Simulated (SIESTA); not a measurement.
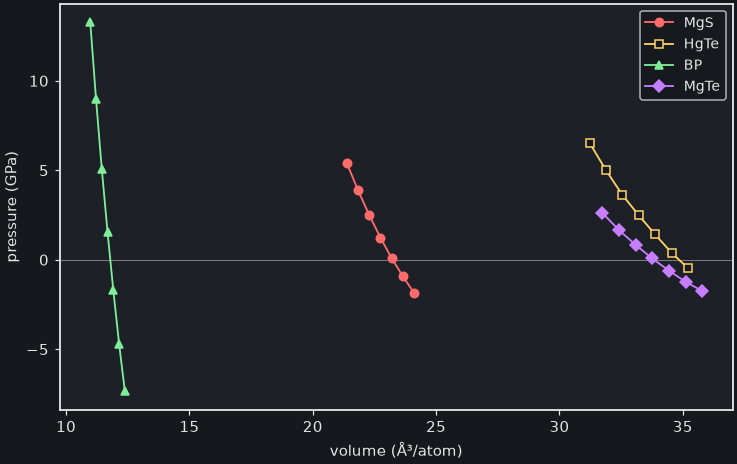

Plotted: pressure against volume, with one curve for each compound, for BP, HgTe, MgS and MgTe (all in space group F-43m (No. 216)).

Method: DFT in numerical atomic orbitals with pseudopotentials, no spin polarisation; energies at scaled volumes of the given cell, shape and fractions fixed, counted from the fit's minimum, third-order Birch-Murnaghan fit (SIESTA 5.4.2). Level: PBEsol.

- occupations: Fermi–Dirac
- smearing width: 0.05 eV
- potentials: PseudoDojo 0.4 standard, converted to PSML, two zetas on semicore shells

Settings that differ: MgS: k mesh 8×8×8; HgTe: k mesh 7×7×7; BP: k mesh 10×10×10; MgTe: k mesh 7×7×7.

Give the values behind the plot as a table.

MgS:
| volume (Å³/atom) | pressure (GPa) |
| --- | --- |
| 21.38 | 5.42 |
| 21.83 | 3.89 |
| 22.29 | 2.51 |
| 22.74 | 1.24 |
| 23.20 | 0.09 |
| 23.65 | −0.92 |
| 24.10 | −1.85 |

HgTe:
| volume (Å³/atom) | pressure (GPa) |
| --- | --- |
| 31.22 | 6.53 |
| 31.89 | 5.00 |
| 32.55 | 3.62 |
| 33.22 | 2.48 |
| 33.88 | 1.41 |
| 34.54 | 0.39 |
| 35.21 | −0.47 |

BP:
| volume (Å³/atom) | pressure (GPa) |
| --- | --- |
| 10.98 | 13.27 |
| 11.21 | 8.98 |
| 11.45 | 5.07 |
| 11.68 | 1.54 |
| 11.92 | −1.71 |
| 12.15 | −4.69 |
| 12.38 | −7.35 |

MgTe:
| volume (Å³/atom) | pressure (GPa) |
| --- | --- |
| 31.74 | 2.62 |
| 32.41 | 1.66 |
| 33.09 | 0.83 |
| 33.76 | 0.07 |
| 34.44 | −0.61 |
| 35.11 | −1.23 |
| 35.79 | −1.75 |

Keep in mind: mulliken charges mean little with such far-reaching orbitals; short basis over semicore shells (HgTe); spin-orbit coupling left out, heavy elements (HgTe); valence orbitals made in semicore potential (HgTe).

Time and hardware: 4 timed runs behind this (PBEsol equation of state; inputs of 2 atoms) took 1.8 to 3.8 min of wall time each, on one thread of various AMD EPYC, Arm Neoverse and Intel Xeon processors. The hosts were shared with other jobs.
